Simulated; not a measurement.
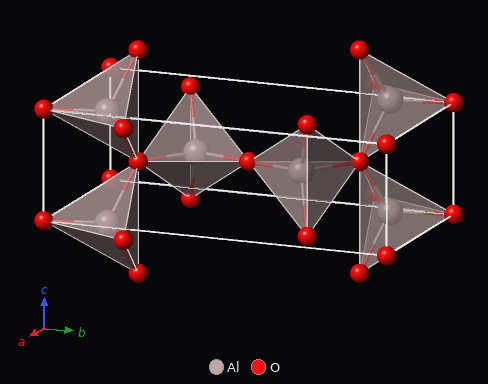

Polyhedral drawing of the structure, looking slightly off an axis. The conventional unit cell is drawn as a box. A few atoms beyond the faces are included.

Al2O3, space group Pnnm (No. 58), a = 4.627 Å, b = 9.609 Å, c = 2.996 Å, α = 90.00°, β = 90.00°, γ = 90.00°. The initial geometry was a structure listed in the Materials Project. Earlier steps of the study, as a rule a relaxation of our own, may have changed the cell and positions, so they can lie some per cent off the listed ones. A calculation with the program used it as input.

This one geometry was computed with an electronic-structure code (DFT, plane waves, PAW) at four levels of theory: r2SCAN, PBE0, HSE06 and PBE. It was relaxed beforehand with r2SCAN.

> Which level gives the highest pressure at this volume, and what does that say about its equilibrium volume?

Highest: PBE (4.3 GPa), which points to the largest equilibrium volume. Lowest, with the smallest volume: r2SCAN (0.0 GPa), PBE0 (-0.2 GPa) and HSE06 (-0.1 GPa). Levels within 0.5 GPa of each other can't be told apart.

> How does the band gap change with the level of theory?

PBE: a gap of 3.56 eV, direct; r2SCAN: a gap of 4.12 eV, direct; HSE06: a gap of 5.22 eV, direct; PBE0: a gap of 5.97 eV, direct.

> Collect the results in a table.

| level | cutoff (eV) | k-mesh of the run's cell | gap (eV) | pressure (GPa) |
| --- | --- | --- | --- | --- |
| r2SCAN | 500 | 6×4×8 | 4.12 | 0.0 |
| PBE0 | 420 | 4×2×6 | 5.97 | -0.2 |
| HSE06 | 420 | 4×2×6 | 5.22 | -0.1 |
| PBE | 420 | 6×4×8 | 3.56 | 4.3 |

Gaps are taken on the k-mesh, the band path or extra points of each run.

Wall time of the runs with 10 atoms in the input: PBE band structure, 7.9 s; r2SCAN single point, 12 s; HSE06 single point, 73 s; PBE0 single point, 74 s. They ran on 4 threads of Arm Neoverse V2. Launch command: `dft run input.yaml --threads 4 --pin off --max-ram 6451MiB --backend cpu --events-out ev --progress --plain --runs-dir out`. This isn't a like-for-like benchmark. The hosts were shared with other jobs. The program was a development build.
